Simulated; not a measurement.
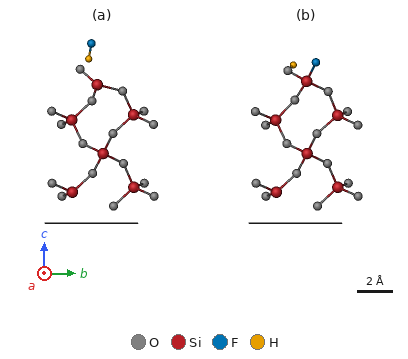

The structure of a slab of composition Si$_{6}$HO$_{12}$F (cut from the P3_221 phase) before (left) and after (right) a constrained relaxation, at one scale.

A ball-and-stick model of the cell of the calculation, outlined in the plane, without the vacuum (origin shifted), seen along the a axis.

Case: 1 HF a cell, tilted, over a bridge O-Si site. The slab is the (1 0 0) face of SiO2 with HF on it. 9 atoms are held fixed.

Computed with an electronic-structure code, DFT PBE+D3(BJ), scalar-relativistic, plane waves, PAW. (plane-wave cutoff 420 eV; k-point mesh 3 × 3 × 1; occupations gaussian; smearing width 0.05 eV; no spin polarisation; dipole correction; atoms relaxed in a fixed cell; force threshold 0.04 eV/Å; at most 100 steps)

**Describe what moved and what it gained.**

The energy falls by 3.872 eV per cell of the calculation in 18 accepted moves (19 points after the start). The largest force component left free by the constraints goes from 0.58 to 0.033 eV/Å. 1 step only repeated the SCF at the same geometry. The largest move is that of the F atom, 1.85 Å at 53° to the normal (−c side). By element the largest moves are F 1.85 Å, H 1.36 Å, Si 0.52 Å, O 0.23 Å. The lattice vectors keep their values. Near-neighbour distances that change, for instance: F–Si 3.317 → 1.601 Å, F–H 0.930 → 2.442 Å, H–O 2.253 → 0.971 Å, O–Si 1.522 → 1.626 Å. New near contacts form: F–Si (3.32 → 1.60 Å), H–O (2.25 → 0.97 Å). Near contacts open: F–H (0.93 → 2.44 Å). Bond angles that change, for instance: Si–O–Si 126.4° → 144.1°, O–Si–O 127.2° → 111.3°, O–Si–O 125.6° → 109.7°. The run took 5.6 min on 2 threads of Arm Neoverse V2, with other jobs on the host, peak memory 1 GiB.

Limits of the set-up: the periodic images lie only 4.9 Å apart, so the values are limited by the cell's size.
